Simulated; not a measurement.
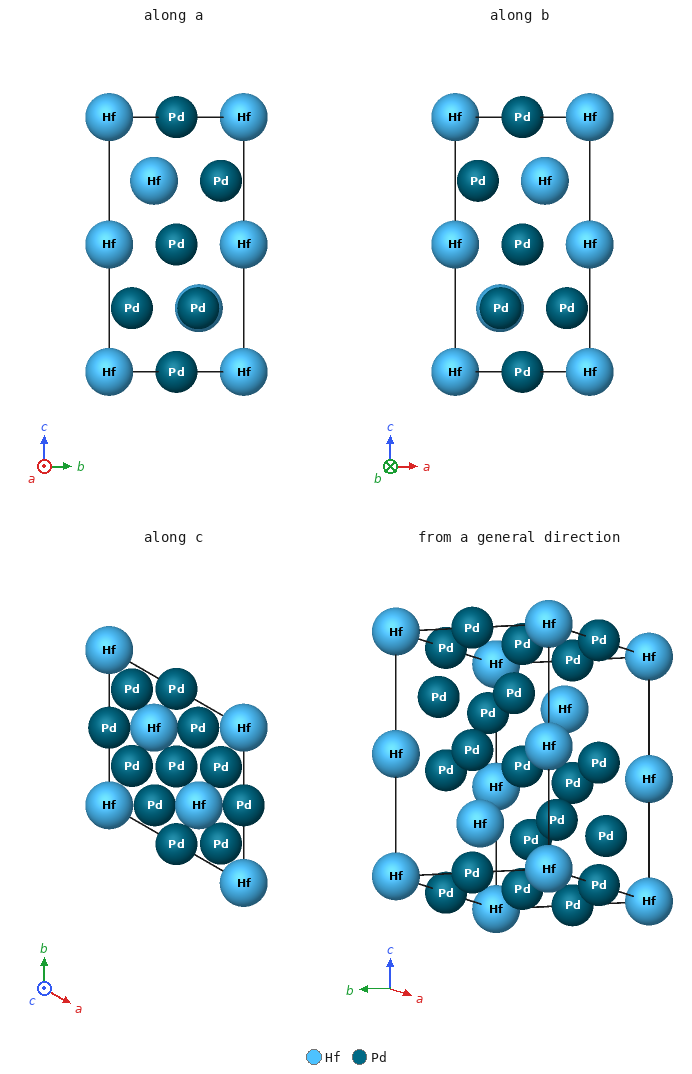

The image is a spheres-only drawing of a crystal, viewed along the a axis, along the b axis, along the c axis and from a general direction. The conventional unit cell is outlined; an atom on or near a face, edge or corner is repeated at each equivalent position.

Cell parameters: a = 5.670 Å, b = 5.670 Å, c = 9.300 Å, α = 90.00°, β = 90.00°, γ = 120.00°.

Question: Determine the stoichiometry.

Answer: HfPd3. The cell holds 4 Hf, 12 Pd, counting shared atoms by their share.

Question: What space-group symmetry does the structure have?

Answer: P6_3/mmc (No. 194), with Hf on 2c, Hf on 2a, Pd on 6g and Pd on 6h.

Origin of the cell: a structure as deposited in the Crystallography Open Database. Atoms and cell were optimised with DFT PBE, scalar-relativistic, plane waves, PAW.

The PBE cell relaxation behind this (16 atoms in its input) took 50 s (wall time) on 4 threads of Intel Xeon 6975P-C (Granite Rapids), with a peak memory of 2.5 GiB. The host was shared, and the program was a development build.
